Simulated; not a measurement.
# Run report: HfS₂, single-point calculation

- system: HfS₂ (P-3m1, 3 atoms in the cell)
- method: DFT, PBEsol, PAW with the program's default frozen-core files, scalar-relativistic; levels and slopes on a fine mesh, independent-particle optical spectra, no spin polarisation

The structure derives from a Materials Project entry. It belongs to a series of runs on one base structure; here: PAW files in place of LAPW.

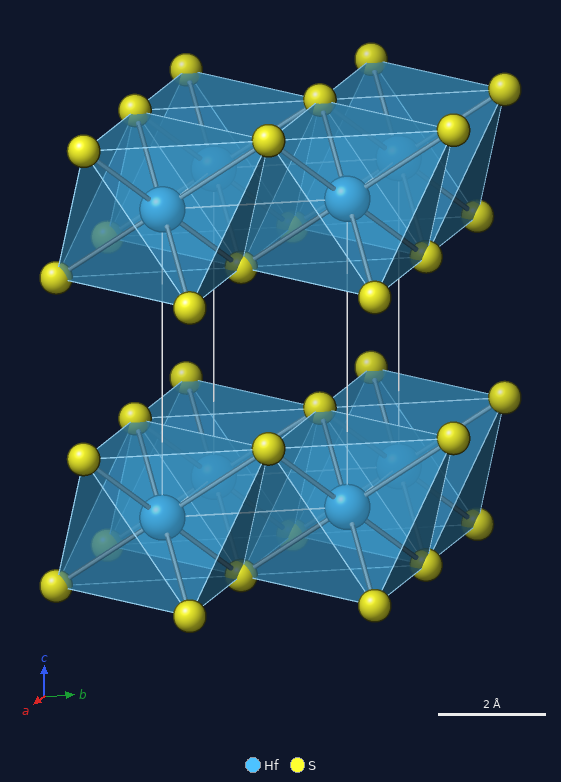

*The structure as given in the input (polyhedral view of the cell of the calculation, seen slightly off an axis; polyhedra are completed across the faces of the cell). An atom can appear more than once, as a periodic image.*

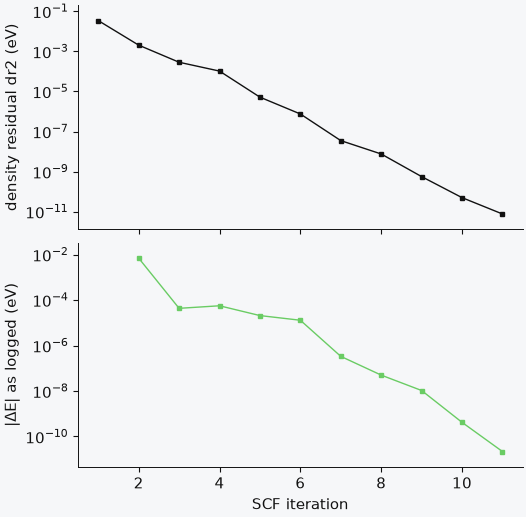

*Convergence of the self-consistent field: density residual dr2 and size of the energy change against the SCF iteration.*

The residual falls at every step.

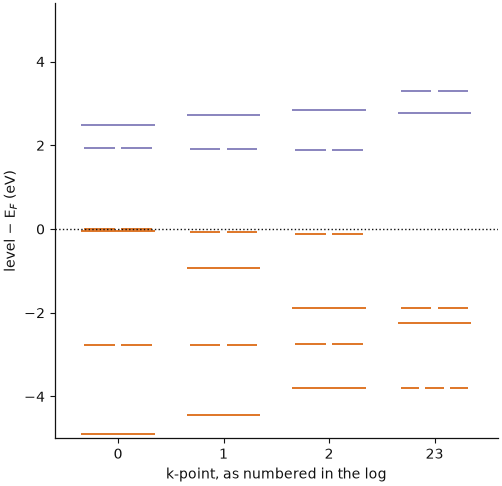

*Kohn–Sham levels near the Fermi level (dotted) at the few k-points that the log prints; levels within 0.02 eV of each other stand side by side.*

Among these points the highest filled and lowest empty levels are 1.89 eV apart; the gap on the full mesh, 0.92 eV, has an edge at a point that isn't printed.

The input and output of the run follow.

The input
```yaml
crystal:
  lattice:
    - [3.59238833358, 0.0, 0.0]
    - [-1.79619416679, 3.11109955714, 0.0]
    - [0.0, 0.0, 5.94527330038]
  atoms:
    - { symbol: Hf, position: [0.0, 0.0, 0.0] }
    - { symbol: S, position: [0.666666666667, 0.333333333333, 0.756170559974] }
    - { symbol: S, position: [0.333333333333, 0.666666666667, 0.243829440026] }
kpoints:
  mp_grid: { grid: [6, 6, 4] }
scf:
  occupations: { method: fixed }
hamiltonian:
  xc: pbesol
  pseudopotentials: { kind: paw }
output:
  forces: true
  stress: true
  eigenvalues: true
  eigenstates:
    nscf_kmesh: { grid: [10, 10, 6] }
    de_dk: true
    e_range: [-9, 10.92694465622]
  optics:
    e_range: [0, 20]
    de: 0.2
    sigma: 0.25
    bands: { spectra_wanted_up_to: 20 }
    nscf_kmesh: { grid: [10, 10, 6] }
checkpoint:
  write: ck
  write_wavefunctions: false
```

Command:
```bash
dft run input.yaml --threads 2 --pin off --max-ram 6144MiB --backend cpu --events-out ev --progress --plain --runs-dir out
```

What the program printed
```
Engine: dft, aarch64-unknown-linux-gnu
Pseudopotentials: kind: paw
Pseudopotential: Hf, paw, valence charge 26, recommended cutoff 420 eV (normal), Hf.paw
Pseudopotential: S, paw, valence charge 6, recommended cutoff 420 eV (normal), S.paw
Functional definition: PBEsol
  exchange = pbesol_x
  correlation = pbesol_c
Crystal: 3 atoms, lattice volume = 66.446 Å³
Basis set: ecut = 420 eV, 1291 PW (Γ), exchange–correlation on 50×50×80 points (8 copies of the dense FFT grid, shifted against one another)
Bands: 23, of which v1, the nominal top of the filled ones, is band 19 counted from 1 (18 counted from 0)
Symmetry: 12 space group operations
Space group: P-3m1 (ITA 164), of the structure as read, at distance tolerance 4.1e-5 Å
k-points: 24 of 144
Non-local potential: Hf, projectors of the file, l = 0: 3, l = 1: 2, l = 2: 2, l = 3: 3
Non-local potential: S, projectors of the file, l = 0: 2, l = 1: 2, l = 2: 2
PAW form: soft (Blöchl's): semilocal exchange-correlation on the pseudo side does not see the compensation charge
PAW frozen core: Hf, regenerated for the run's functional, and the local potential with it (the file was generated under x = pbe(κ = 0.804, μ = 0.2195149727645171), c = pbe(β = 0.06672455060314922))
PAW frozen core: S, regenerated for the run's functional, and the local potential with it (the file was generated under x = pbe(κ = 0.804, μ = 0.2195149727645171), c = pbe(β = 0.06672455060314922))
PAW one-centre angular grid: Hf, 590 points (default); XC on 64 Gauss nodes
PAW one-centre angular grid: S, 110 points (default); XC on 64 Gauss nodes
Initial density: superposition of atomic densities (neutral atoms: chi_scale 0, normalization atom), corrected by the library's trained network
Initial wavefunctions: pseudopotential atomic-orbital guess
Functional: x = pbesol(κ = 0.804, μ = 0.12345679012345678), c = pbesol(β = 0.046)
SCF iter   1: F=—  HF=-17372.567558 eV  |F-HF|=—  |Δ(HF+E_count)|=         —  Δρ=5.12e-3  dr2=3.45e-2  ethr=1.77e-3  ⟨swp⟩=4.9  Hψ=2084  notcnv=0  defer=44
preconditioner: auto → Resta (q_TF=auto, 2.486 Å⁻¹)  ε∞=5.6  [insulator: Δε(μ)=0.833 eV  Ē_g=11.674 eV  n_scr=22 (ndim 8)  ℏωp=25.0 eV  f_vac=0.076  ε∞_Penn≈5.6]
SCF iter   2: F=—  HF=-17372.560605 eV  |F-HF|=—  |Δ(HF+E_count)|=   6.95e-3  Δρ=1.65e-3  dr2=2.05e-3  ethr=9.08e-5  ⟨swp⟩=2.0  Hψ=902  notcnv=0  defer=45
SCF iter   3: F=—  HF=-17372.560562 eV  |F-HF|=—  |Δ(HF+E_count)|=   4.31e-5  Δρ=6.56e-4  dr2=2.87e-4  ethr=5.40e-6  ⟨swp⟩=2.0  Hψ=954  notcnv=0  defer=45
SCF iter   4: F=—  HF=-17372.560617 eV  |F-HF|=—  |Δ(HF+E_count)|=   5.58e-5  Δρ=3.24e-4  dr2=1.04e-4  ethr=7.56e-7  ⟨swp⟩=2.0  Hψ=942  notcnv=0  defer=24
SCF iter   5: F=—  HF=-17372.560638 eV  |F-HF|=—  |Δ(HF+E_count)|=   2.07e-5  Δρ=9.28e-5  dr2=5.19e-6  ethr=2.74e-7  ⟨swp⟩=2.0  Hψ=906  notcnv=0  defer=4
SCF iter   6: F=—  HF=-17372.560651 eV  |F-HF|=—  |Δ(HF+E_count)|=   1.29e-5  Δρ=2.69e-5  dr2=7.51e-7  ethr=1.37e-8  ⟨swp⟩=2.0  Hψ=1008  notcnv=0
SCF iter   7: F=—  HF=-17372.560651 eV  |F-HF|=—  |Δ(HF+E_count)|=   3.33e-7  Δρ=6.63e-6  dr2=3.52e-8  ethr=1.98e-9  ⟨swp⟩=2.3  Hψ=956  notcnv=0
SCF iter   8: F=—  HF=-17372.560651 eV  |F-HF|=—  |Δ(HF+E_count)|=   4.99e-8  Δρ=3.06e-6  dr2=7.57e-9  ethr=9.26e-11  ⟨swp⟩=2.0  Hψ=983  notcnv=0
SCF iter   9: F=—  HF=-17372.560651 eV  |F-HF|=—  |Δ(HF+E_count)|=   1.05e-8  Δρ=1.00e-6  dr2=5.62e-10  ethr=1.99e-11  ⟨swp⟩=2.0  Hψ=908  notcnv=0
SCF iter  10: F=—  HF=-17372.560651 eV  |F-HF|=—  |Δ(HF+E_count)|=  4.18e-10  Δρ=2.26e-7  dr2=5.01e-11  ethr=1.48e-12  ⟨swp⟩=2.0  Hψ=725  notcnv=0
SCF iter  11: F=-17372.560651 eV  HF=-17372.560651 eV  |F-HF|=3.64e-12  |Δ(HF+E_count)|=  2.18e-11  Δρ=7.69e-8  dr2=7.66e-12  ethr=1.00e-12  ⟨swp⟩=7.4  Hψ=3093  notcnv=0
SCF 1 converged in 11 iterations: F = -17372.560651 eV  dr2 = 7.66e-12
  greatest PAW one-centre occupation: 0.998 electrons in one spin orbital (limit 2), on the Hf atom at site 0 (counted from 0), in its partial waves of l = 3
NSCF: frozen V_eff on 72 k-points
Optics k sum: 0 of 72 k-points
Optics k sum: 4 of 72 k-points
Optics k sum: 8 of 72 k-points
Optics k sum: 11 of 72 k-points
Optics k sum: 15 of 72 k-points
Optics k sum: 18 of 72 k-points
Optics k sum: 22 of 72 k-points
Optics k sum: 26 of 72 k-points
Optics k sum: 29 of 72 k-points
Optics k sum: 33 of 72 k-points
Optics k sum: 36 of 72 k-points
Optics k sum: 40 of 72 k-points
Optics k sum: 44 of 72 k-points
Optics k sum: 47 of 72 k-points
Optics k sum: 51 of 72 k-points
Optics k sum: 54 of 72 k-points
Optics k sum: 58 of 72 k-points
Optics k sum: 62 of 72 k-points
Optics k sum: 65 of 72 k-points
Optics k sum: 69 of 72 k-points
Optics k sum: 72 of 72 k-points
Optics k sum: 0 of 72 k-points
Optics k sum: 4 of 72 k-points
Optics k sum: 8 of 72 k-points
Optics k sum: 11 of 72 k-points
Optics k sum: 15 of 72 k-points
Optics k sum: 18 of 72 k-points
Optics k sum: 22 of 72 k-points
Optics k sum: 26 of 72 k-points
Optics k sum: 29 of 72 k-points
Optics k sum: 33 of 72 k-points
Optics k sum: 36 of 72 k-points
Optics k sum: 40 of 72 k-points
Optics k sum: 44 of 72 k-points
Optics k sum: 47 of 72 k-points
Optics k sum: 51 of 72 k-points
Optics k sum: 54 of 72 k-points
Optics k sum: 58 of 72 k-points
Optics k sum: 62 of 72 k-points
Optics k sum: 65 of 72 k-points
Optics k sum: 69 of 72 k-points
Optics k sum: 72 of 72 k-points
NSCF: frozen V_eff on 1 k-points
NSCF: frozen V_eff on 1 k-points
NSCF: frozen V_eff on 72 k-points
output.optics: what the bands over the 54 summed would add to eps1, eps2 and the energy-loss function is held between a lower and an upper bound (8 Lanczos steps). eps1, eps2 and their loss function (loss_summed_bands) are given on every row as the summed bands alone make them. Along an axis, on a row where the two bounds hold the loss function to about 1 % of the greater of itself and 0.5 % of |1/eps|, its cell (loss_completed) is given, with the completed eps1 and eps2 that it is formed of (a cell that is left empty reads nan in the table and null in the record). The two bounds hold it so along every axis on all 101 rows up to 20.000 eV. The run works to bound the rows up to 20.000 eV and no higher ones: a peak of the loss function over that energy may be left empty with no warning. To have the run work for it, set output.optics.bands.spectra_wanted_up_to to a higher energy. perfect_screening_sum, loss_f_sum_n_eff and, beside carriers, perfect_screening_limit are those of loss_summed_bands: over the bounded function the two sums would run over rows that are not all bounded, and lack what the bands left out lay past the top of the energy grid. Bounded is said of the bands left out alone, which are those that the basis at basis.ecutwfc holds: it says nothing of that cutoff, of the k-point mesh, of what the sum inside its cells errs by (eps2_relative_error), of the factors of all_electron_strengths, nor of how far the SCF is converged. The bands left out are taken at the k-points, and what their mean over the points' cells stands off that by is in neither bound: the run's estimate of it, which the test of a row counts in, is 0.07 % of |eps| at the most among the values given; where the mean stood off by over 0.5 % the points' spread read 0.1 to 3 times that
SCF converged after 11 iterations
Free energy (F): -17372.560651 eV
Harris-Foulkes:  -17372.560651 eV  (|F-HF|=3.64e-12)
Internal energy: -17372.560651 eV  (E = F + TS)
E sigma→0 (E₀):  -17372.560651 eV
Fermi energy:    9.043276 eV
--- Per-component energies (eV) ---
  E_band       = -207.028102
  E_kinetic    = 635.043878
  E_local      = -8277.120160  (includes V_loc(G=0)·N_el)
  E_nonlocal   = -1180.787680
  E_hartree    = 3822.372047
  E_xc         = -489.762074
  E_vxc        = -440.442013  (∫ρ·V_xc dr)
  E_paw        = -7974.923652  (= ΣΔE_a)
  E_vpaw       = 1411.533626  (= ΣTr[D̂ρ^β])
  E_aug_tail   = 0.000002  (compensation charges beyond the density's cutoff)
  E_ewald      = -3908.758003
  E_core_change = 1.374990  (= ΣΔE_core)
  E_smearing   = -0.000000  (= −TS)
  E_closure    = -0.000000  (closes the sum)
  Σ components = -17372.560651   (vs F -17372.560651, Δ=0.00e0)
--- Forces (eV/Å), atoms counted from 1 ---
  atom   1  Hf     0.00000000     0.00000000     0.00000000
  atom   2  S      0.00000000     0.00000000     0.01282613
  atom   3  S      0.00000000    -0.00000000    -0.01282613
  max |Σ_I F_I| component: 1.85e-17 eV/Å
--- Stress (GPa, compression-positive) ---
        0.196412      -0.000000      -0.000000
        0.000000       0.196412      -0.000000
       -0.000000      -0.000000      -0.091316
  P = ⅓ Tr σ = 0.1005 GPa (1.005 kbar)
--- Band table (eV; the first three rows and the last of 24) ---
  k-point 0: bands = ["-52.8447", "-21.5537", "-21.4305", "-21.4305", "-4.1395", "-3.0110", "-2.8088", "-2.7894", "-2.7894", "-2.7788", "-2.7788", "-2.7666", "-2.1617", "4.1545", "6.2651", "6.2651", "9.0075", "9.0433", "9.0433", "10.9747", "10.9747", "11.5290", "14.4853"]
  k-point 1: bands = ["-52.8447", "-21.5538", "-21.4305", "-21.4305", "-4.0422", "-3.0519", "-2.8089", "-2.7894", "-2.7894", "-2.7788", "-2.7788", "-2.7666", "-2.3014", "4.6005", "6.2826", "6.2826", "8.1216", "8.9815", "8.9815", "10.9551", "10.9551", "11.7715", "14.6797"]
  k-point 2: bands = ["-52.8447", "-21.5539", "-21.4305", "-21.4305", "-3.9190", "-3.1226", "-2.8089", "-2.7894", "-2.7894", "-2.7788", "-2.7788", "-2.7666", "-2.4323", "5.2562", "6.3005", "6.3005", "7.1661", "8.9210", "8.9210", "10.9352", "10.9352", "11.8797", "14.8928"]
  k-point 23: bands = ["-52.8361", "-21.5835", "-21.5835", "-21.5040", "-2.9159", "-2.9159", "-2.7959", "-2.7951", "-2.7876", "-2.7876", "-2.7717", "-2.3379", "-2.3379", "5.2403", "5.2478", "5.2478", "6.8076", "7.1676", "7.1676", "11.8220", "12.3399", "12.3399", "15.3405"]
--- Fermi surface from the table of eigenstates not read: on its mesh, or on one of the eight of every second point, the electrons fill whole bands (an insulator's do; a metal wants a denser output.eigenstates.nscf_kmesh) ---
```

Summary

| quantity | value |
| --- | --- |
| outcome | converged |
| space group (tolerance 0.01 Å) | P-3m1 (164) |
| electrons treated | 38 |
| free energy | −17372.5607 eV |
| Fermi energy | 9.043 eV |
| gap on the k-point mesh | 0.92 eV |
| pressure | 0.10 GPa |
| largest force (length of the vector) | 0.013 eV/Å |
| hardware | 2 threads of Arm Neoverse V2, 24 GiB of memory available, shared host |
| wall time | 2.1 min (CPU time 4.2 min) |
| peak memory | 1 GiB |

Notes

Spin–orbit coupling is left out, which matters for Hf.
